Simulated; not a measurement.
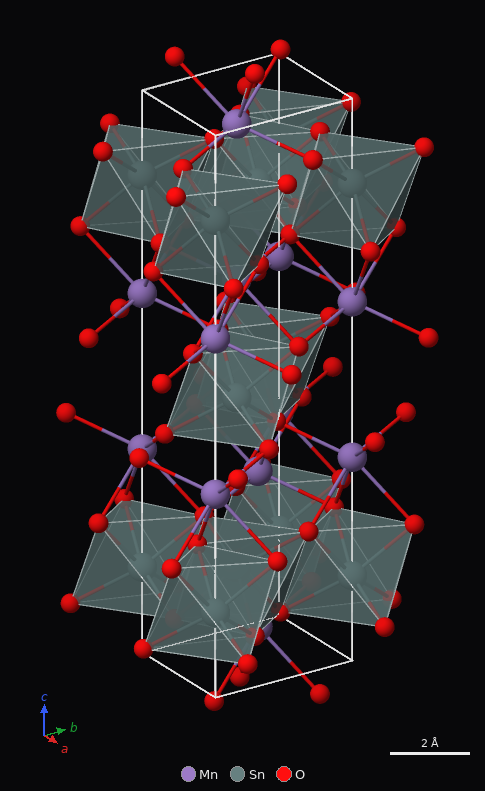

An orthographic polyhedral view of the structure, slightly off an axis. Lines trace the edges of the conventional unit cell. Some neighbours outside the box are added.

Cell dimensions are a = 5.43 Å, b = 5.43 Å, c = 14.70 Å, α = 90.00°, β = 90.00°, γ = 120.00°.

The composition is MnSnO3.

> Give the crystal system and centring.

Rhombohedral (trigonal R) lattice; the crystal system is trigonal.

> Describe the environment of the Mn atoms.

Each Mn has six O at about 2.2 to 2.3 Å.

> Give the coordination environment of Sn.

Each Sn has six O in a distorted octahedral arrangement at about 2.1 to 2.2 Å.

> State the type of polyhedra and their mode of sharing.

The polyhedra are SnO6 octahedra; they share edges.

This is a structure as deposited in the Crystallography Open Database, scaled to 104.0 % of the listed volume, not relaxed. The program was used for an electronic-structure calculation on it.

The run behind this (10 atoms in its input) took 93 s (wall time) on 2 threads (processor not recorded). The program was a development build.
